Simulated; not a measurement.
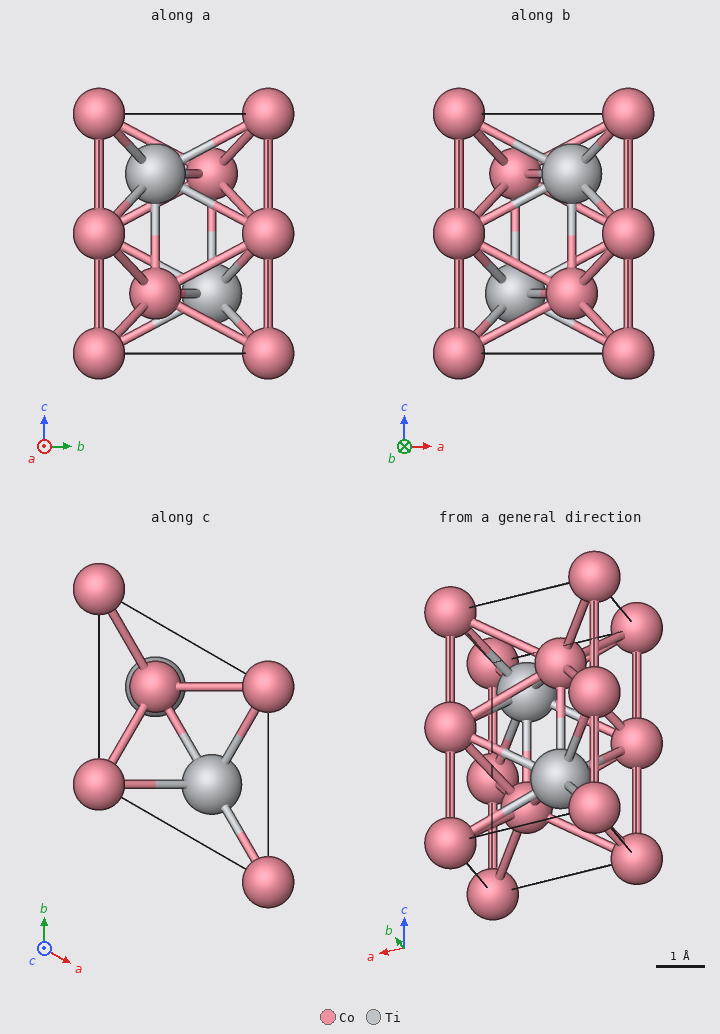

The image is a ball-and-stick drawing of a crystal, viewed along the a axis, along the b axis, along the c axis and from a general direction. The outline marks the conventional unit cell.

The box has a = 4.079 Å, b = 4.079 Å, c = 5.000 Å, α = 90.00°, β = 90.00°, γ = 120.00°.

Bonds shown: Co–Co up to 2.78 Å, Co–Ti up to 2.78 Å (cut-off distances).

What is the chemical formula?

Answer. TiCo$_{2}$. The cell holds 2 Ti, 4 Co, counting shared atoms by their share.

Which space group does it belong to?

Answer. P6_3/mmc (No. 194), with Co on 2d, Co on 2a and Ti on 2c.

Describe the bonded network.

Answer. The bonds build a three-dimensional framework.

Source of the structure: a structure as deposited in the Crystallography Open Database, with elements exchanged, so it need not be a known form of the compound. The geometry comes from a coarse first relaxation with DFT PBE, scalar-relativistic, plane waves, PAW.

Time and hardware: the PBE cell relaxation behind this (6 atoms in its input) took 2.1 min of wall time on one thread of Arm Neoverse V2, with a peak memory of 0.53 GiB. The host was shared, and the program was a development build.
